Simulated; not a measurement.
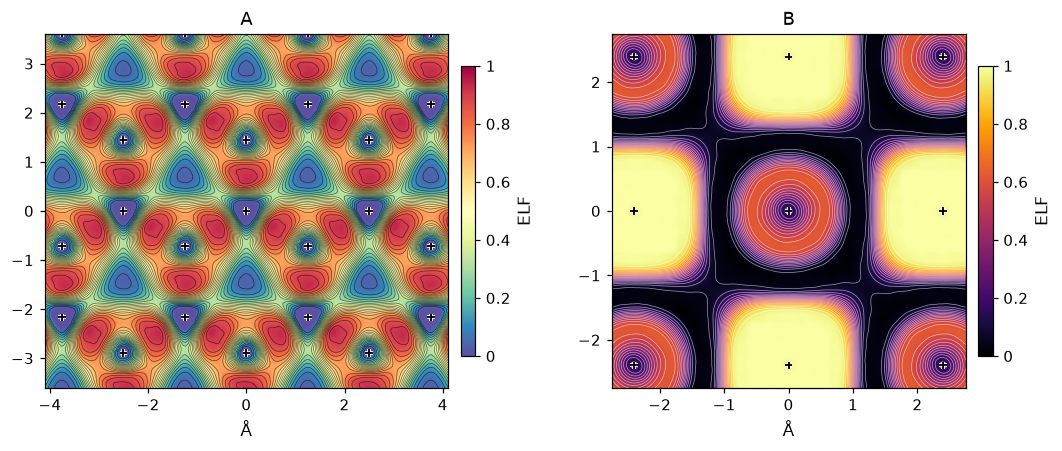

The ELF of 2 systems, each on a plane through atoms (crosses mark nuclei in the plane).

Method: DFT PBEsol, scalar-relativistic, plane waves, PAW.

System 1: BN, the (001) plane of the conventional cell. Space group R3m; a cell that goes back to a database of computed crystals (as listed there, or changed since), not necessarily the ambient phase.

```yaml
crystal:
  lattice:
    - [2.50419, 0.00000, 0.00000]
    - [-1.25210, 2.16870, 0.00000]
    - [0.00000, 0.00000, 10.44459]
  atoms:
    - { symbol: B, position: [0.66667, 0.33333, 0.33296] }
    - { symbol: B, position: [0.33333, 0.66667, 0.66629] }
    - { symbol: B, position: [0.00000, 0.00000, 0.99962] }
    - { symbol: N, position: [0.00000, 0.00000, 0.33281] }
    - { symbol: N, position: [0.66667, 0.33333, 0.66614] }
    - { symbol: N, position: [0.33333, 0.66667, 0.99948] }
```

System 2: NaH, the (100) plane of the conventional cell. Space group Fm-3m.

```
CELL_PARAMETERS angstrom
4.79138 0.00000 0.00000
0.00000 4.79138 0.00000
0.00000 0.00000 4.79138
ATOMIC_POSITIONS crystal
Na 0.00000 0.00000 0.00000
Na 0.50000 0.50000 0.00000
Na 0.50000 0.00000 0.50000
Na 0.00000 0.50000 0.50000
H 0.50000 0.00000 0.00000
H 0.00000 0.50000 0.00000
H 0.00000 0.00000 0.50000
H 0.50000 0.50000 0.50000
```

Match each panel to its system.

Answer. Panel A is system 1, BN: the plane holds B and N. B–N (1.45 Å): the ELF peaks at about 0.95 between the atoms, as expected for a polar covalent bond. Panel B is system 2, NaH: the plane holds Na and H. Na–H (2.40 Å): the ELF climbs to about 1 towards the hydrogen; a hydride-like H with a filled shell, bound largely ionically.

Of two timed runs behind this (PBEsol cell relaxation; inputs of 2 atoms), the shorter took 4.8 s of wall time and the longer 37 s, on one thread of Arm Neoverse N1 or Arm Neoverse V2. Launch command of the longer: `dft run input.yaml --threads 1 --pin off --max-ram 2560MiB --backend cpu --events-out ev --progress --plain --runs-dir out`. The hosts were shared with other jobs. The program was a development build.
